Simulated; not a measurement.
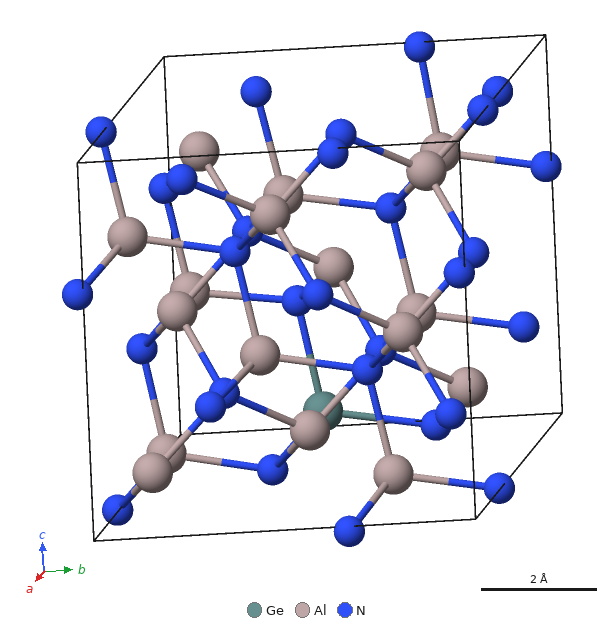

Ball-and-stick drawing of the structure, looking slightly off an axis. One simulation cell is outlined, and atoms on its boundary appear in each equivalent place.

State composition, symmetry and coordination.

This is Al$_{17}$GeN$_{18}$. The symmetry is that of R3m (No. 160), on a rhombohedral (trigonal R) lattice. The cell has 36 atoms, namely 17 Al, 1 Ge, 18 N. Ge is coordinated by four N in a tetrahedral arrangement at about 2.0 Å. The coordination shell of Al holds four N in a tetrahedral arrangement at about 1.9 Å. Neighbours within bonding distance: N 4. The bonds build a three-dimensional framework.

The cell started as a structure listed in the Materials Project, repeated into a supercell with a point defect put in. The atoms were relaxed in a fixed cell with DFT PBEsol, scalar-relativistic, plane waves, PAW.

Cost: the PBEsol relaxation behind this (36 atoms in its input) took 43 s of wall time on 8 threads of Arm Neoverse V1, with a peak memory of 1.1 GiB. The host was shared, and the program was a development build.
